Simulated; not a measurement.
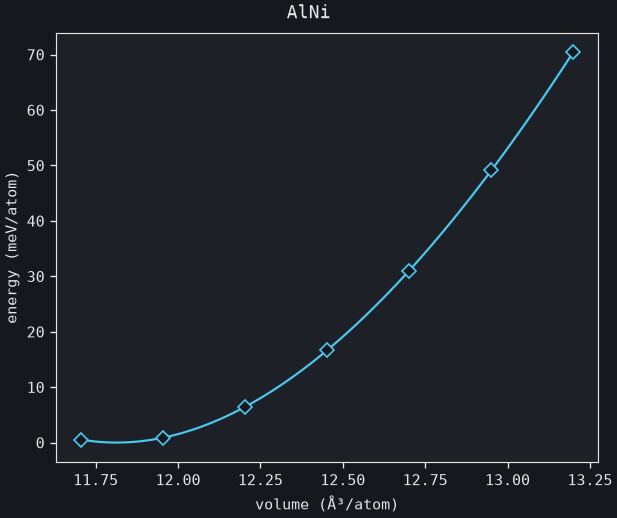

Plotted: energy against volume for AlNi, space group C2/m (No. 12).

Starting cell:
```yaml
crystal:
  lattice:
    - [2.30068, -1.39468, 0.00000]
    - [2.30068, 1.39468, 0.00000]
    - [-1.35645, 0.00000, 3.88084]
  atoms:
    - { symbol: Ni, position: [0.50000, 0.50000, 0.50000] }
    - { symbol: Al, position: [0.00000, 0.00000, 0.00000] }
```

Method: plane-wave DFT, collinear spins; energies at scaled volumes of the given cell, shape and fractions fixed, counted from the fit's minimum, third-order Birch-Murnaghan fit. Level: LDA, collinear spin.

- k mesh: 11×11×7
- occupations: Fermi–Dirac
- smearing width: 0.05 eV
- potentials: built-in PAW
- wave cutoff: 420 eV
- density cutoff: 1680 eV

This calculation gives: equilibrium volume 11.81 Å³/atom and bulk modulus 170 GPa.

Now the level changes from LDA to r2SCAN. The second calculation uses wave cutoff 500.0 eV. What happens?

The equilibrium volume rises from 11.81 to 12.22 Å³/atom (+3.5 %) and the bulk modulus falls from 170 to 160 GPa (−5.9 %).

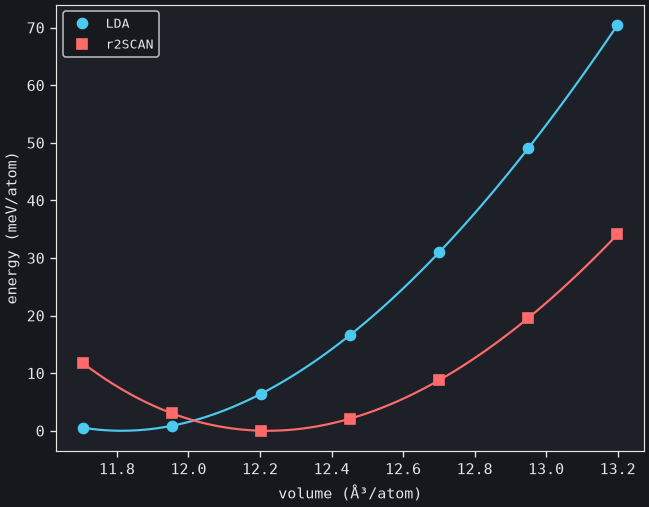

The two results together.

For LDA, limits of the calculation: the atomic fractions, and in a volume scan the shape, are frozen while scaling, which makes layered, chain and framework solids too stiff.

For r2SCAN, limits of the calculation: state may lie high; the atomic fractions, and in a volume scan the shape, are frozen while scaling, which makes layered, chain and framework solids too stiff.

V0 and the bulk modulus come from third-order Birch–Murnaghan fits.

Wall time of the runs with 2 atoms in the input: LDA single point (7 runs), 6.7 to 10 s each; r2SCAN single point (7 runs), 25 to 33 s each; LDA equation of state, 55 s; r2SCAN equation of state, 3.3 min. They ran on 2 threads of Intel Xeon at 2.7 GHz. The times give a sense of scale, and aren't a controlled comparison. The hosts were shared, and the program was a development build.
